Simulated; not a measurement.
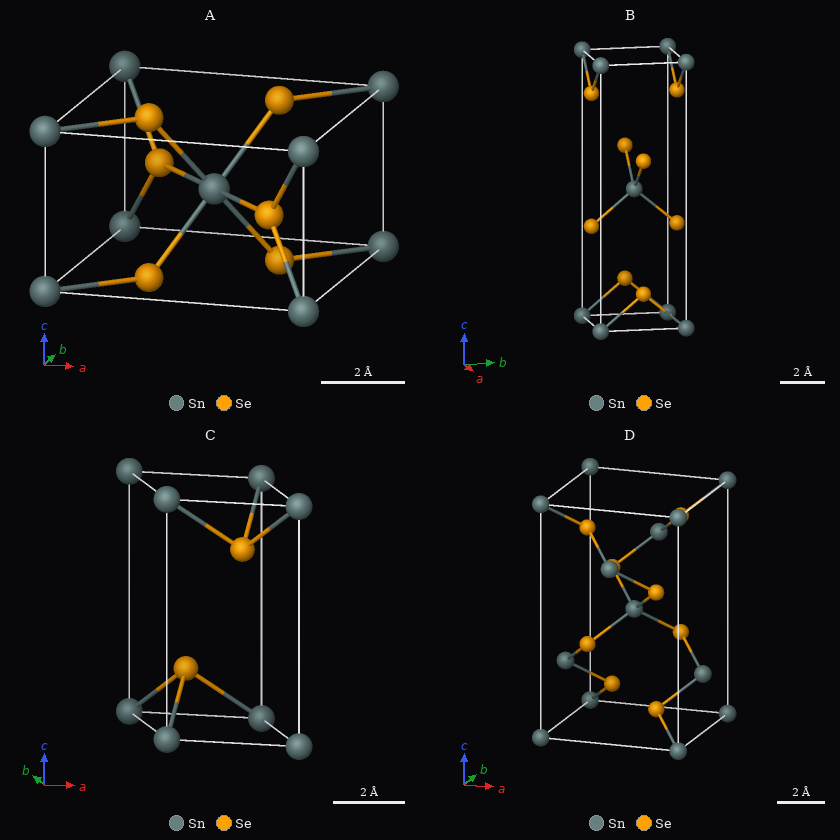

Four structures of SnSe₂, each relaxed to rest (conventional cells in solid outline, small ones repeated, each panel with its own scale). Method: DFT PBE, scalar-relativistic, plane waves, PAW, without spin polarisation.

Name the structure in each panel.

A: rutile, P4_2/mnm; B: 6 atoms a cell on a primitive tetragonal lattice, P4_2/nmc; C: cadmium iodide (CdI₂, 1T) type, P-3m1; D: 12 atoms a cell on a body-centred tetragonal lattice, I-42d.

Which of these is lowest in energy, and how far above it do the others lie?

C, then D (+32 meV/atom), B (+48 meV/atom) and A (+201 meV/atom), energies at zero smearing.

Collect the results in a table.

| panel | structure | E − E(lowest) (meV/atom) | volume (Å³/atom) | gap (eV) |
| --- | --- | --- | --- | --- |
| C | P-3m1 | 0 | 30.3 | 0.69 |
| D | I-42d | 32 | 34.4 | 1.30 |
| B | P4_2/nmc | 48 | 32.5 | 0.28 |
| A | P4_2/mnm | 201 | 29.0 | metal |

Some of these may be structure types tried for this composition rather than known phases, and the most stable form need not be among them. Gaps are taken on the k-mesh, the band path or extra points of each run.

Time and hardware: 4 timed runs behind this (inputs of 3 to 6 atoms) needed 63 s to 2.6 min of wall time each, on one thread of various AMD EPYC, Arm Neoverse and Intel Xeon processors. Launch command: `dft run input.yaml --threads 1 --pin off --max-ram 2560MiB --backend cpu --events-out ev --progress --plain --runs-dir out`. The hosts were shared with other jobs. The program was a development build.
